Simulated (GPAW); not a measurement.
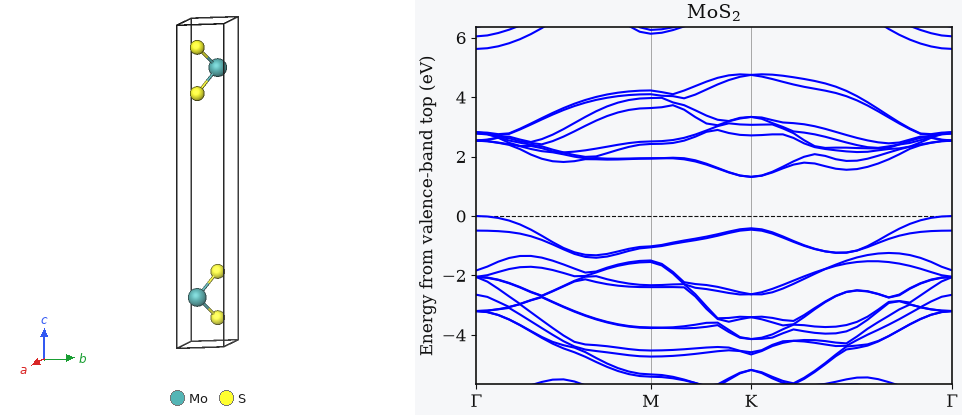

What does this figure show?

Band structure of a slab of MoS2, 6 atoms in the cell, beside the structure. Computed with GPAW: r2SCAN, GPAW PAW data sets (gpaw-data 1.2.1), no spin polarisation, no spin-orbit coupling, 6×6×1 k mesh, 600 eV cutoff, Fermi-Dirac smearing of 0.05 eV. Energies are counted from the top of the valence band.

A semiconductor. The gap along this path is 1.32 eV and indirect, from the valence-band top at Γ to the conduction-band bottom at K; the smallest direct gap is 1.73 eV, at K. The top valence level at Γ is a single band, not degenerate (spin aside). The top valence band spans 1.3 eV and the lowest conduction band 1.2 eV. The direct gaps are 1.73 eV at K, 2.54 eV at Γ and 2.95 eV at M.

The PAW data sets were made with another functional. Spin-orbit coupling is left out, which matters for Mo. The spacing between the layers, which shifts such gaps, was taken as given. LDA, GGA and most meta-GGA functionals understate gaps.

Cost: the r2SCAN band structure behind this (6 atoms in its input) needed 7.4 min (wall time) on 4 MPI ranks of Intel Xeon Platinum 8259CL (Skylake/Cascade Lake). The host was shared with other jobs, which can slow a run.
